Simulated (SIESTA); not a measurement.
## A series of single points on MgSe

System: MgSe (2 atoms in the cell).
Method: Kohn-Sham DFT of a periodic cell, LDA, PseudoDojo 0.4 standard, converted to PSML, no spin polarisation (SIESTA 5.4.2).

The 7 runs differ only in the geometry, by an even scaling of the cell at fixed fractional positions. The structure derives from a Materials Project entry.

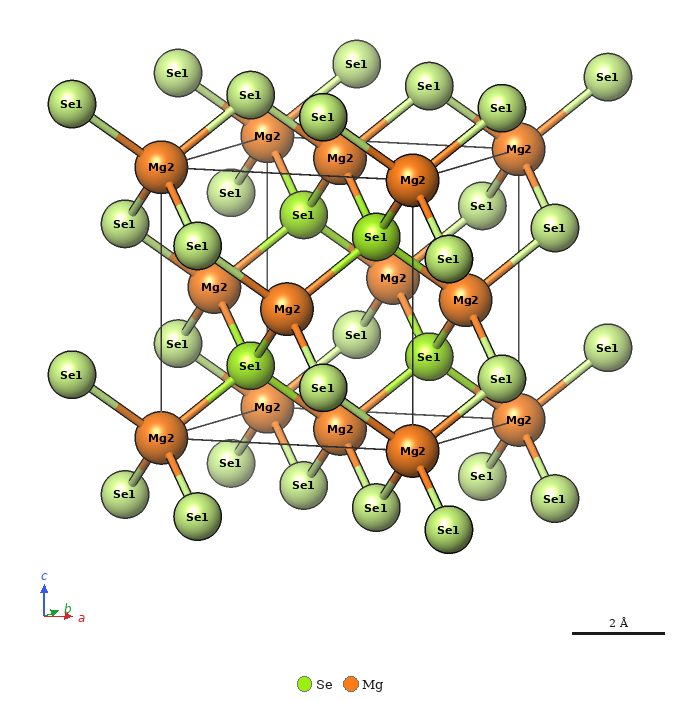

Figure 1. The structure of run 4 (ball-and-stick view of the cell 4 times as large as that of the calculation, set on its symmetry axes, seen slightly off an axis; neighbours outside the cell are drawn fainter; atoms are numbered from 1 in the order of the input). An atom can appear more than once, as a periodic image.

## Input of run 4
```
SystemName                      MgSe
SystemLabel                     MgSe
NumberOfSpecies                 2
NumberOfAtoms                   2
%block ChemicalSpeciesLabel
  1  34 Se
  2  12 Mg
%endblock ChemicalSpeciesLabel

LatticeConstant                 1.0 Ang
%block LatticeVectors
     0.0000000000     2.9689276942     2.9689276942
     2.9689276942     0.0000000000     2.9689276942
     2.9689276942     2.9689276942     0.0000000000
%endblock LatticeVectors
AtomicCoordinatesFormat         Fractional
%block AtomicCoordinatesAndAtomicSpecies
     0.7500000000     0.7500000000     0.7500000000  1  Se
     0.0000000000     0.0000000000     0.0000000000  2  Mg
%endblock AtomicCoordinatesAndAtomicSpecies

%block kgrid.MonkhorstPack
    8   0   0  0.0
    0   8   0  0.0
    0   0   8  0.0
%endblock kgrid.MonkhorstPack
XC.Functional                   LDA
XC.Authors                      PW92
PAO.BasisSize                   DZP
PAO.EnergyShift                 0.003 Ry
Mesh.Cutoff                     800 Ry
OccupationFunction              FD
ElectronicTemperature           0.05 eV
MaxSCFIterations                120
SCF.MustConverge                false
SCF.Mixer.Method                Pulay
SCF.Mixer.Weight                0.25
SCF.Mixer.History               8
SCF.DM.Tolerance                5.0e-05
SCF.H.Tolerance                 1.0e-03 eV
WriteForces                     true
Charge.Mulliken                 end
%block PAO.Basis
  Se 4
  n=4 0 2
    5.129 0.000
  n=4 1 2
    6.695 0.000
  n=3 2 2
    2.657 0.000
  n=4 2 1
    6.695
  Mg 4
  n=2 0 2
    2.614 0.000
  n=3 0 2
    8.196 0.000
  n=2 1 2
    2.949 0.000
  n=3 1 1
    8.196
%endblock PAO.Basis
```

Command:
```bash
siesta < MgSe.fdf > MgSe.out 2>&1
```

Lattice vectors (Å) and fractional positions of run 4:
```
   0.000000    2.968928    2.968928
   2.968928    0.000000    2.968928
   2.968928    2.968928    0.000000
Se  0.750000  0.750000  0.750000
Mg  0.000000  0.000000  0.000000
```

Run 3 differs from it as follows:
```diff
-     0.0000000000     2.9689276942     2.9689276942
-     2.9689276942     0.0000000000     2.9689276942
-     2.9689276942     2.9689276942     0.0000000000
+     0.0000000000     2.9490014046     2.9490014046
+     2.9490014046     0.0000000000     2.9490014046
+     2.9490014046     2.9490014046     0.0000000000
```

## Results, with one run withheld

| run | volume per atom (Å³) | free energy per atom, from the lowest run given (meV) | pressure (GPa) | gap on the mesh (eV) |
| --- | --- | --- | --- | --- |
| 1 | 24.600 | 11.23 | 2.98 | 2.70 |
| 2 | 25.123 | 3.68 | 1.68 | 2.60 |
| 3 | 25.646 | ? | ? | ? |
| 4 | 26.170 | 0.00 | −0.47 | 2.43 |
| 5 | 26.693 | 3.10 | −1.39 | 2.34 |
| 6 | 27.216 | 8.95 | −2.19 | 2.26 |
| 7 | 27.740 | 17.27 | −2.90 | 2.18 |

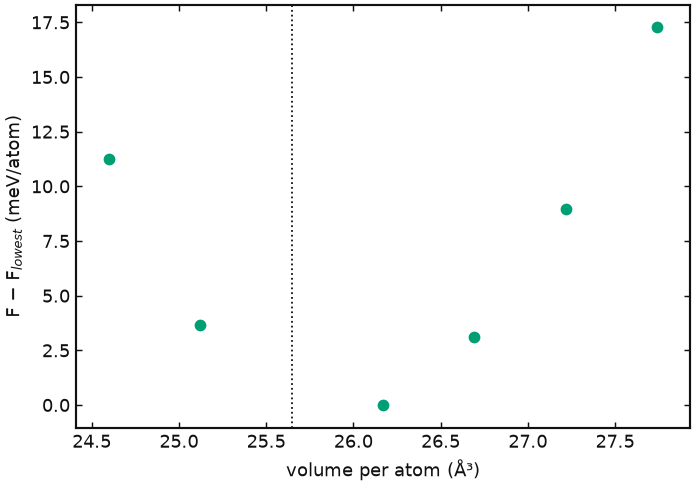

Figure 2. Free energy per atom of the runs given; the dotted line marks run 3.

What should run 3 give?

A cubic polynomial in V^(−2/3) (the Birch–Murnaghan form), fitted to the 6 runs given, misses them by at most 0.02 meV per atom. With x = V^(−2/3) − 0.11331 Å⁻², it reads F = 0.17511 − 1231.4 x + 6.9441e+05 x² + 2.8323e+06 x³ (meV per atom). At run 3 it gives 0.08 meV per atom, and the run itself gives 0.07. The slope of the fit gives a pressure −dF/dV of 0.54 GPa there, and the run prints 0.54 GPa. The fit has its minimum at 25.915 Å³ per atom, where V d²F/dV² gives 50.3 GPa: the bulk modulus at this level, since symmetry fixes the shape and the positions. The gap on the mesh goes, without turning, from 2.70 eV in run 1 to 2.18 eV in run 7; run 3 has 2.51 eV. These are gaps of this functional on this mesh, which can miss the band edges; they aren't the measured gap.

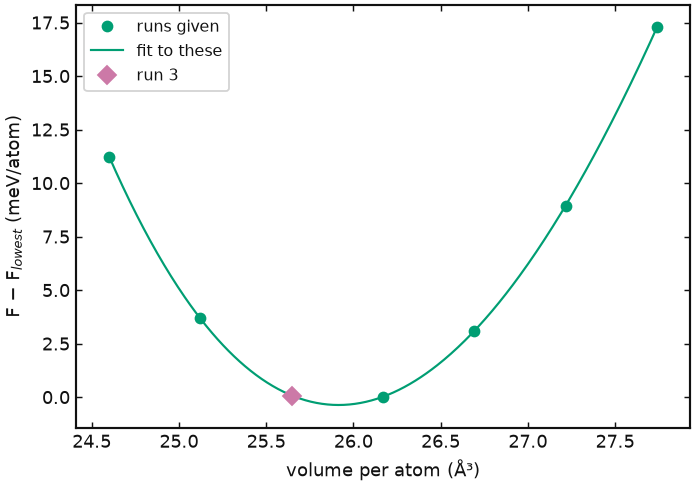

Figure 3. The fit and the withheld run.

## Some lines of the output (run 3)
```
[...]
outcell: Cell volume (Ang**3)        :     51.2926
stepf: Fermi-Dirac step function
siesta: Etot    =     -4911.621212
siesta: FreeEng =     -4911.621212
        iscf     Eharris(eV)        E_KS(eV)     FreeEng(eV)     dDmax    Ef(eV) dHmax(eV)
siesta: E_KS(eV) =            -4911.9980
siesta: E_KS - E_eggbox =     -4911.9980
siesta: Etot    =     -4911.997990
siesta: FreeEng =     -4911.997990
siesta:         Fermi =      -4.688349
siesta: Cell volume =         51.292626 Ang**3
    Orbital volume contribution        =           1.714746 eV
```

Notes: Points of doubt noted for this run: mulliken charges of long orbitals. With a small basis of atomic orbitals these values can differ much from converged plane-wave results.

Time and hardware: 7 timed runs behind this (LDA single point; inputs of 2 atoms) took 20 to 23 s of wall time each (median 22 s), on one thread of Intel Xeon Platinum 8488C (Sapphire Rapids). The hosts were shared with other jobs, which can slow a run.
